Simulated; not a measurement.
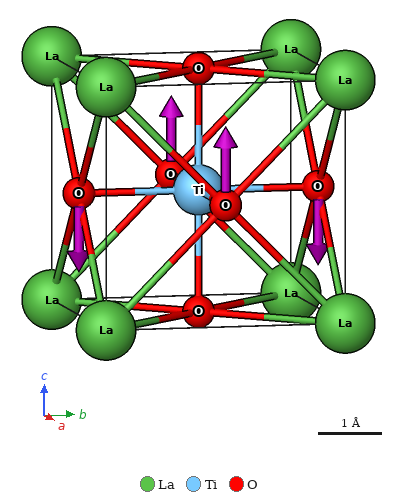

One vibrational mode of crystalline LaTiO3 at the zone centre. The purple arrows are the displacements of the atoms (eigenvector over the root of the mass), of arbitrary overall length and sign. Style: ball-and-stick. Shown: the cell of the calculation, slightly off an axis.

Computed with an electronic-structure code, DFT PBE, scalar-relativistic, plane waves, PAW.

Input file:
```yaml
crystal:
  lattice:
    - [3.9566890136, 0.0, 0.0]
    - [0.0, 3.9566890136, 0.0]
    - [0.0, 0.0, 3.9566890136]
  atoms:
    - { symbol: La, position: [0.0, 0.0, 0.0] }
    - { symbol: Ti, position: [0.5, 0.5, 0.5] }
    - { symbol: O, position: [0.5, 0.5, 0.0] }
    - { symbol: O, position: [0.0, 0.5, 0.5] }
    - { symbol: O, position: [0.5, 0.0, 0.5] }
basis:
  ecutwfc: 420
kpoints:
  mp_grid: { grid: [10, 10, 10] }
hamiltonian:
  xc: pbe
scf:
  occupations: { method: fermi_dirac, width: 0.15 }
output:
  eigenvalues: true
phonons:
  method: dfpt
  eigenvectors: true
  qmesh: [2, 2, 2]
  temperatures: { t_max: 1000, t_step: 100 }
  qpath:
    path:
      - [[0.0, 0.0, 0.0], [0.0, 0.5, 0.0], [0.5, 0.5, 0.0], [0.0, 0.0, 0.0], [0.5, 0.5, 0.5], [0.0, 0.5, 0.0]]
      - [[0.5, 0.5, 0.5], [0.5, 0.5, 0.0]]
    npoints: 8
```

Command:
```bash
dft run input.yaml --threads 1 --pin off --max-ram 2560MiB --backend cpu --events-out ev --progress --plain --runs-dir out
```

The frequencies depend somewhat on the k-mesh and the smearing.

### Give the symmetry, activity and frequency of this mode.

This is the T₂u mode (triply degenerate; one member of the set is drawn) at 240 cm⁻¹, optical level 2 of 4, counted from below, silent by symmetry (neither infrared- nor Raman-active). The La and Ti atoms stay at rest; all motion is along c; atoms of one kind move against one another, with no net shift of their sublattice.

Limits of the set-up: an odd number of electrons was run without spin polarisation, which fails if the electron would localise.

Run time: the PBE phonon run behind this took 7.1 min of wall time on one thread of AMD EPYC 9R45 (Zen 5), with a peak memory of 1.4 GiB. The host was shared with other jobs. The program was a development build.
